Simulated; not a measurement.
**Run report: BN, GW calculation**

BN (R3m, 2 atoms in the cell), computed with G0W0 on r2SCAN, plane waves, PAW, no spin polarisation.

The structure derives from a Materials Project entry. The geometry comes from this level: r2scan-rvv10. It belongs to a series of runs on one base structure; here: bands and screening cutoff. Figures and captions count atoms from 1; the log counts them from 0 in places.

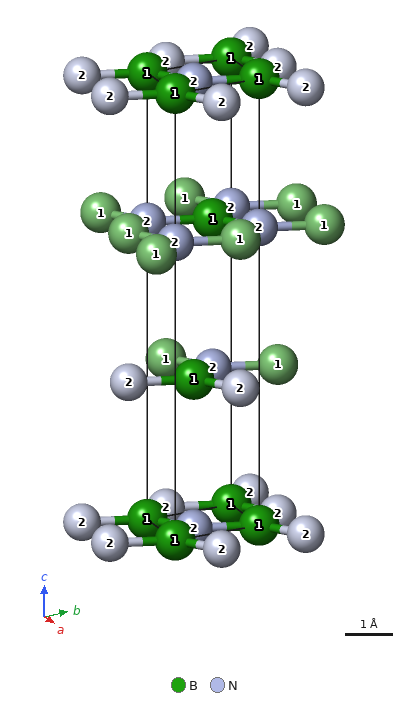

Fig. 1: The structure as given in the input (ball-and-stick view of the cell 3 times as large as that of the calculation, set on its symmetry axes, seen slightly off an axis; neighbours outside the cell are drawn fainter; atoms are numbered from 1 in the order of the input). Near neighbours in the crystal (not all of them lie inside the picture): B has 3 N at 1.44 Å; N has 3 B at 1.44 Å.

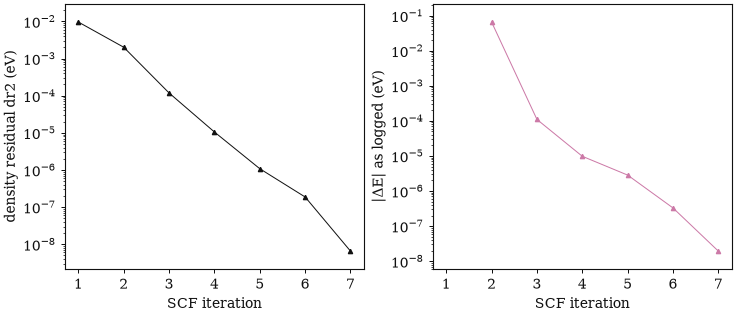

Fig. 2: Convergence of the self-consistent field: density residual dr2 and size of the energy change against the SCF iteration. The residual falls at every step.

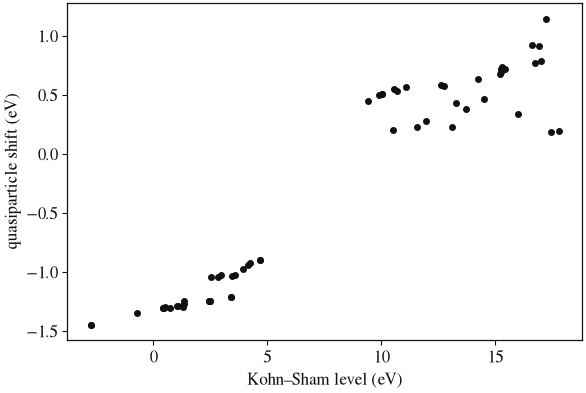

Fig. 3: Quasiparticle corrections (linearised) against the Kohn–Sham levels, for the bands and k-points computed. On this mesh the gap goes from 4.74 to 6.08 eV.

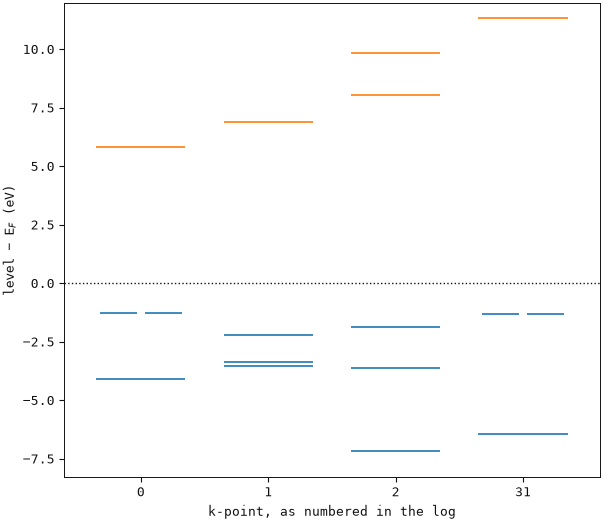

Fig. 4: Kohn–Sham levels near the Fermi level (dotted) at the few k-points that the log prints; levels within 0.02 eV of each other stand side by side. Among these points the highest filled and lowest empty levels are 7.09 eV apart; the gap on the full mesh, 4.74 eV, has an edge at a point that isn't printed.

The input that produced these results follows, with the program's output.

## Input file
```yaml
crystal:
  lattice:
    - [1.2501241109, 0.7217594919, 3.2533304091]
    - [-1.2501241109, 0.7217594919, 3.2533304091]
    - [0.0, -1.443518984, 3.253330409]
  atoms:
    - { symbol: B, position: [0.9996880821, 0.9996880821, 0.9996880821] }
    - { symbol: "N", position: [0.3327449179, 0.3327449179, 0.3327449179] }
kpoints:
  mp_grid: { grid: [6, 6, 6] }
hamiltonian:
  xc: r2scan
scf:
  occupations: { method: fixed }
gw:
  n_empty_bands: 121
  ecut_chi: 210
  qp_bands: [v2, c2]
  qp_kpoints: band_edges
  screening: { model: contour_deformation }
```

Launched with:
```bash
dft run input.yaml --threads 2 --pin off --max-ram 3686MiB --backend cpu --events-out ev --progress --plain --runs-dir out
```

## Output
```
Engine: dft, aarch64-unknown-linux-gnu
Pseudopotentials: kind: paw
Pseudopotential: B, paw, valence charge 3, recommended cutoff 500 eV (meta_gga), B.paw
Pseudopotential: N, paw, valence charge 5, recommended cutoff 500 eV (meta_gga), N.paw
Functional definition: r2SCAN
  parameter k0 = 0.174
  parameter k1 = 0.065
  parameter a1 = 4.9479
  exchange = r2scan_x(k0 = k0, k1 = k1, a1 = a1)
  correlation = r2scan_c
Crystal: 2 atoms, lattice volume = 17.613 Å³
Basis set: ecut = 500 eV, 449 PW (Γ), exchange–correlation on 108×108×108 points (64 copies of the dense FFT grid, shifted against one another)
Bands: 8, of which v1, the nominal top of the filled ones, is band 4 counted from 1 (3 counted from 0)
Symmetry: 6 space group operations
Space group: R3m (ITA 160), of the structure as read, at distance tolerance 2.6e-5 Å
k-points: 32 of 216 (time reversal used)
Non-local potential: B, projectors of the file, l = 0: 2, l = 1: 2, l = 2: 1
Non-local potential: N, projectors of the file, l = 0: 2, l = 1: 2, l = 2: 1
PAW form: soft (Blöchl's): semilocal exchange-correlation on the pseudo side does not see the compensation charge
PAW frozen core: B, regenerated for the run's functional (the file was generated under x = pbe(κ = 0.804, μ = 0.2195149727645171), c = pbe(β = 0.06672455060314922))
PAW frozen core: N, regenerated for the run's functional (the file was generated under x = pbe(κ = 0.804, μ = 0.2195149727645171), c = pbe(β = 0.06672455060314922))
PAW one-centre angular grid: B, 302 points (default); XC on 160 Gauss nodes
PAW one-centre angular grid: N, 302 points (default); XC on 160 Gauss nodes
Initial density: superposition of atomic densities (neutral atoms: chi_scale 0, normalization atom), corrected by the library's trained network
Initial wavefunctions: pseudopotential atomic-orbital guess
Functional: x = r2scan, c = r2scan; τ floored in thin density (d = 2e-4 eV/Å³)
SCF iter   1: F=—  HF=-544.054840 eV  |F-HF|=—  |Δ(HF+E_count)|=         —  Δρ=8.70e-3  dr2=9.58e-3  dr2_τ=3.47e-1  ethr=1.77e-3  ⟨swp⟩=5.0  Hψ=1630  notcnv=0  defer=44
preconditioner: auto → none  [insulator: Δε(μ)=4.765 eV  Ē_g=19.874 eV  n_scr=2 (ndim 8)  ℏωp=25.0 eV  f_vac=0.000  ε∞_Penn≈2.6]
SCF iter   2: F=—  HF=-544.120436 eV  |F-HF|=—  |Δ(HF+E_count)|=   6.56e-2  Δρ=5.18e-3  dr2=2.01e-3  dr2_τ=1.58e-4  ethr=1.20e-4  ⟨swp⟩=2.0  Hψ=709  notcnv=0  defer=59
SCF iter   3: F=—  HF=-544.120325 eV  |F-HF|=—  |Δ(HF+E_count)|=   1.10e-4  Δρ=9.69e-4  dr2=1.18e-4  dr2_τ=5.37e-5  ethr=2.51e-5  ⟨swp⟩=3.0  Hψ=448  notcnv=0  defer=60
SCF iter   4: F=—  HF=-544.120315 eV  |F-HF|=—  |Δ(HF+E_count)|=   9.79e-6  Δρ=2.85e-4  dr2=1.05e-5  dr2_τ=8.49e-7  ethr=1.48e-6  ⟨swp⟩=2.3  Hψ=396  notcnv=0  defer=60
SCF iter   5: F=—  HF=-544.120312 eV  |F-HF|=—  |Δ(HF+E_count)|=   2.85e-6  Δρ=1.02e-4  dr2=1.08e-6  dr2_τ=1.01e-7  ethr=1.31e-7  ⟨swp⟩=2.2  Hψ=380  notcnv=0  defer=2
SCF iter   6: F=—  HF=-544.120313 eV  |F-HF|=—  |Δ(HF+E_count)|=   3.30e-7  Δρ=3.98e-5  dr2=1.87e-7  dr2_τ=4.39e-9  ethr=1.35e-8  ⟨swp⟩=2.0  Hψ=334  notcnv=0  defer=2
SCF iter   7: F=-544.120313 eV  HF=-544.120313 eV  |F-HF|=4.09e-10  |Δ(HF+E_count)|=   1.94e-8  Δρ=7.52e-6  dr2=6.53e-9  dr2_τ=1.43e-10  ethr=1.25e-9  ⟨swp⟩=4.0  Hψ=1053  notcnv=0
SCF 1 converged in 7 iterations: F = -544.120313 eV  dr2 = 6.53e-9
  greatest PAW one-centre occupation: 0.806 electrons in one spin orbital (limit 2), on the N atom at site 1 (counted from 0), in its partial waves of l = 0
NSCF: frozen V_eff on 32 k-points
G₀W₀ screening: q 1/32
G₀W₀ screening: q 2/32 (q-point 6)
G₀W₀ screening: q 3/32 (q-point 7)
G₀W₀ screening: q 4/32 (q-point 8)
G₀W₀ screening: q 5/32 (q-point 11)
G₀W₀ screening: q 6/32 (q-point 20)
G₀W₀ screening: q 7/32 (q-point 21)
G₀W₀ screening: q 8/32 (q-point 22)
G₀W₀ screening: q 9/32 (q-point 24)
G₀W₀ screening: q 10/32 (q-point 2)
G₀W₀ screening: q 11/32 (q-point 3)
G₀W₀ screening: q 12/32 (q-point 5)
G₀W₀ screening: q 13/32 (q-point 9)
G₀W₀ screening: q 14/32 (q-point 10)
G₀W₀ screening: q 15/32 (q-point 12)
G₀W₀ screening: q 16/32 (q-point 15)
G₀W₀ screening: q 17/32 (q-point 16)
G₀W₀ screening: q 18/32 (q-point 17)
G₀W₀ screening: q 19/32 (q-point 18)
G₀W₀ screening: q 20/32 (q-point 19)
G₀W₀ screening: q 21/32 (q-point 23)
G₀W₀ screening: q 22/32 (q-point 25)
G₀W₀ screening: q 23/32 (q-point 26)
G₀W₀ screening: q 24/32 (q-point 28)
G₀W₀ screening: q 25/32 (q-point 29)
G₀W₀ screening: q 26/32 (q-point 30)
G₀W₀ screening: q 27/32 (q-point 31)
G₀W₀ screening: q 28/32 (q-point 4)
G₀W₀ screening: q 29/32 (q-point 13)
G₀W₀ screening: q 30/32 (q-point 14)
G₀W₀ screening: q 31/32 (q-point 27)
G₀W₀ screening: q 32/32
G₀W₀ self-energy: k 1/15
G₀W₀ self-energy: k 2/15
G₀W₀ self-energy: k 3/15
G₀W₀ self-energy: k 4/15
G₀W₀ self-energy: k 5/15
G₀W₀ self-energy: k 6/15
G₀W₀ self-energy: k 7/15
G₀W₀ self-energy: k 8/15
G₀W₀ self-energy: k 9/15
G₀W₀ self-energy: k 10/15
G₀W₀ self-energy: k 11/15
G₀W₀ self-energy: k 12/15
G₀W₀ self-energy: k 13/15
G₀W₀ self-energy: k 14/15
G₀W₀ self-energy: k 15/15
NSCF: frozen V_eff on 1 k-points
NSCF: frozen V_eff on 1 k-points
NSCF: frozen V_eff on 1 k-points
SCF converged after 7 iterations
Free energy (F): -544.120313 eV
Harris-Foulkes:  -544.120313 eV  (|F-HF|=4.09e-10)
Internal energy: -544.120313 eV  (E = F + TS)
E sigma→0 (E₀):  -544.120313 eV
Fermi energy:    4.686800 eV
--- Per-component energies (eV) ---
  E_band       = -22.030491
  E_kinetic    = 183.807341
  E_local      = -336.148625  (includes V_loc(G=0)·N_el)
  E_nonlocal   = 57.082365
  E_hartree    = 107.914632
  E_xc         = -91.071245
  E_vxc        = -126.274225  (∫ρ·V_xc dr)
  E_paw        = -209.847944  (= ΣΔE_a)
  E_vpaw       = -23.535303  (= ΣTr[D̂ρ^β])
  E_aug_tail   = 0.000021  (compensation charges beyond the density's cutoff)
  E_vtau       = 7.209290  (kinetic-family band-sum trace: ∫τ·v_τ [+ j·A + Jᵃ·Aᵃ] dr)
  E_ewald      = -255.808852
  E_core_change = -0.048007  (= ΣΔE_core)
  E_smearing   = -0.000000  (= −TS)
  E_closure    = 0.000000  (closes the sum)
  Σ components = -544.120313   (vs F -544.120313, Δ=0.00e0)
--- Band table (eV; the first three rows and the last of 32) ---
  k-point 0: bands = ["-14.1232", "0.6038", "3.4045", "3.4045", "10.4992", "17.2421", "17.2421", "19.1522"]
  k-point 1: bands = ["-13.5535", "1.1614", "1.3401", "2.4882", "11.5762", "16.9932", "17.2684", "19.5596"]
  k-point 2: bands = ["-12.0303", "-2.4818", "1.0807", "2.8283", "12.7402", "14.5161", "17.1474", "23.2174"]
  k-point 31: bands = ["-13.7877", "-1.7712", "3.3783", "3.3783", "16.0394", "17.1413", "17.1413", "17.9639"]
--- G₀W₀: contour deformation, 6 samples at zero and on the imaginary axis and 2 off it, 216 q-points, 121 empty bands' worth ---
  eigenvalues of the whole cell's RPA ε∞ on this k-mesh (on a slab, of 1 + 4πα/V) = 2.4725, 4.2005, 4.2005; static W/v taken at q = 0 is 0.254145
  gw.qp_kpoints: band_edges: 15 of 32 stored k-points solved, in 1 pass; an edge of the gap read off the rows below is read off those points alone
    valence top: of the k-points left out ik 21 came nearest to being solved in a further pass, in band 4 (counted from 1, as in the quasiparticle table): it holds the edge there only if its correction is more favourable than any solved in that band by at least 0.650 eV; those differ by 0.345 eV
    conduction bottom: of the k-points left out ik 10 came nearest to being solved in a further pass, in band 5 (counted from 1, as in the quasiparticle table): it holds the edge there only if its correction is more favourable than any solved in that band by at least 0.711 eV; those differ by 0.481 eV
    ik  band        ε_KS         Σx   Σc(E_QP)       V_xc       Z   E_QP_lin       E_QP  E_QP is
     0     3      3.4045   -23.7376     3.0168   -19.5192  0.8055     2.1893     2.2029  root
     0     4      3.4045   -23.7376     3.0168   -19.5192  0.8055     2.1893     2.2029  root
     0     5     10.4992    -5.1120    -3.9668    -9.2824  0.8474    10.7031    10.7027  root
     0     6     17.2421    -8.0583    -5.3166   -14.5080  0.8203    18.3883    18.3751  root
     1     3      1.3401   -22.9183     3.4492   -18.2423  0.7860     0.0922     0.1133  root
     1     4      2.4882   -23.5514     3.2033   -19.1202  0.8005     1.2447     1.2603  root
     1     5     11.5762    -5.1402    -4.0717    -9.4418  0.8431    11.8065    11.8060  root
     1     6     16.9932    -7.5215    -5.5757   -13.8777  0.7845    17.7823    17.7737  root
     2     3      1.0807   -23.5184     3.5541   -18.6978  0.7914    -0.2052    -0.1857  root
     2     4      2.8283   -19.8718     2.7929   -16.0521  0.7827     1.7877     1.8015  root
     2     5     12.7402    -6.8029    -4.7918   -12.1622  0.8084    13.3117    13.3078  root
     2     6     14.5161    -5.8725    -5.0306   -11.3704  0.8036    14.9853    14.9835  root
     3     3      0.5048   -23.5573     3.7090   -18.5688  0.7873    -0.7961    -0.7746  root
     3     4      4.1645   -20.4070     2.4847   -16.9866  0.7917     3.2197     3.2289  root
     3     5     10.6812    -6.2997    -4.5293   -11.3612  0.8224    11.2160    11.2134  root
     3     6     15.4164    -7.8894    -5.1841   -13.7863  0.8141    16.1353    16.1291  root
     4     3      1.3659   -23.4593     3.4689   -18.7353  0.7899     0.0907     0.1109  root
     4     4      2.4627   -23.5278     3.2084   -19.0888  0.8004     1.2164     1.2322  root
     4     5     11.9790    -5.4682    -4.1524    -9.8963  0.8386    12.2553    12.2547  root
     4     6     16.7422    -7.6154    -5.6940   -14.0674  0.7750    17.5107    17.5002  root
     7     3     -0.7263   -23.4224     3.9935   -18.1093  0.7751    -2.0739    -2.0460  root
     7     4      4.2350   -20.4995     2.4431   -17.1390  0.7917     3.3090     3.3177  root
     7     5     11.0970    -6.3202    -4.7178   -11.5979  0.8157    11.6600    11.6568  root
     7     6     15.9774    -5.2697    -4.8482   -10.4565  0.8107    16.3180    16.3161  root
     8     3      0.7207   -23.2576     3.5848   -18.3869  0.7887    -0.5871    -0.5653  root
     8     4      2.5390   -20.0920     2.9135   -16.1490  0.7789     1.4948     1.5096  root
     8     5     13.1026    -4.8078    -4.2509    -9.2889  0.8374    13.3333    13.3328  root
     8     6     14.2485    -6.8412    -5.6040   -13.0709  0.7699    14.8825    14.8742  root
    11     3     -2.7529   -23.9866     4.6634   -17.9140  0.7510    -4.2012    -4.1620  root
    11     4      4.6868   -20.6132     2.3524   -17.3725  0.7946     3.7909     3.7985  root
    11     5     10.0337    -6.0368    -4.5162   -11.0557  0.8231    10.5387    10.5365  root
    11     6     17.7819    -4.1149    -4.8945    -9.2017  0.7957    17.9742    17.9741  root
    12     3      0.4239   -23.4931     3.7275   -18.4789  0.7867    -0.8848    -0.8628  root
    12     4      3.4457   -19.7489     2.6363   -16.0890  0.7891     2.4098     2.4221  root
    12     5      9.4278    -6.1258    -4.1196   -10.6947  0.8328     9.8786     9.8771  root
    12     6     15.3124    -8.0182    -5.1058   -13.8563  0.8192    16.0496    16.0447  root
    14     3      1.3084   -23.5593     3.4876   -18.8008  0.7908     0.0172     0.0376  root
    14     4      2.4906   -23.5564     3.2039   -19.1246  0.8005     1.2471     1.2627  root
    14     5     13.2863    -6.4840    -4.4882   -11.3989  0.8213    13.7148    13.7129  root
    14     6     16.9264    -8.0608    -5.4268   -14.3884  0.8030    17.8381    17.8271  root
    16     3      0.4844   -23.5409     3.7137   -18.5459  0.7872    -0.8185    -0.7968  root
    16     4      3.9207   -20.0518     2.5138   -16.5710  0.7914     2.9436     2.9538  root
    16     5     10.5627    -6.6065    -4.4872   -11.6442  0.8214    11.1159    11.1132  root
    16     6     15.2224    -7.6270    -5.0538   -13.3493  0.8180    15.8953    15.8910  root
    17     3      1.0519   -23.4940     3.5603   -18.6645  0.7912    -0.2370    -0.2173  root
    17     4      2.9795   -20.0774     2.7676   -16.3003  0.7833     1.9570     1.9700  root
    17     5     12.6131    -6.4859    -4.9217   -11.9872  0.8046    13.1971    13.1927  root
    17     6     13.7374    -5.5001    -4.5796   -10.4562  0.8274    14.1154    14.1139  root
    24     3     -2.7522   -23.9877     4.6630   -17.9157  0.7511    -4.2003    -4.1611  root
    24     4      4.6844   -20.5997     2.3507   -17.3605  0.7947     3.7883     3.7959  root
    24     5     10.0477    -6.0742    -4.5216   -11.1020  0.8227    10.5562    10.5539  root
    24     6     17.4410    -3.9226    -4.7500    -8.8544  0.8025    17.6231    17.6227  root
    25     3      0.4439   -23.5088     3.7229   -18.5010  0.7869    -0.8629    -0.8409  root
    25     4      3.5657   -19.7434     2.5913   -16.1422  0.7900     2.5441     2.5558  root
    25     5      9.8797    -6.4156    -4.2495   -11.1600  0.8281    10.3767    10.3747  root
    25     6     15.2727    -7.9204    -5.0965   -13.7299  0.8184    15.9904    15.9857  root
    29     3      1.3223   -23.6630     3.4914   -18.8968  0.7914     0.0274     0.0475  root
    29     4      2.4422   -23.5142     3.2144   -19.0666  0.8003     1.1932     1.2091  root
    29     5     15.2548    -8.2076    -5.4737   -14.3661  0.7715    15.9463    15.9395  root
    29     6     16.6342    -8.1254    -5.2920   -14.3283  0.8137    17.5549    17.5451  root
```

## Key numbers

| quantity | value |
| --- | --- |
| outcome | converged |
| space group (tolerance 0.01 Å) | R3m (160) |
| electrons treated | 8 |
| free energy | −544.1203 eV |
| Fermi energy | 4.687 eV |
| gap on the k-point mesh | 4.74 eV |
| quasiparticle gap on the mesh | 6.08 eV |
| hardware | 2 threads of Arm Neoverse V1, 24 GiB of memory available, shared host |
| wall time | 90 s (CPU time 2.9 min) |
| peak memory | 0.44 GiB |

## Notes

The GW levels are not extrapolated in basis or mesh.
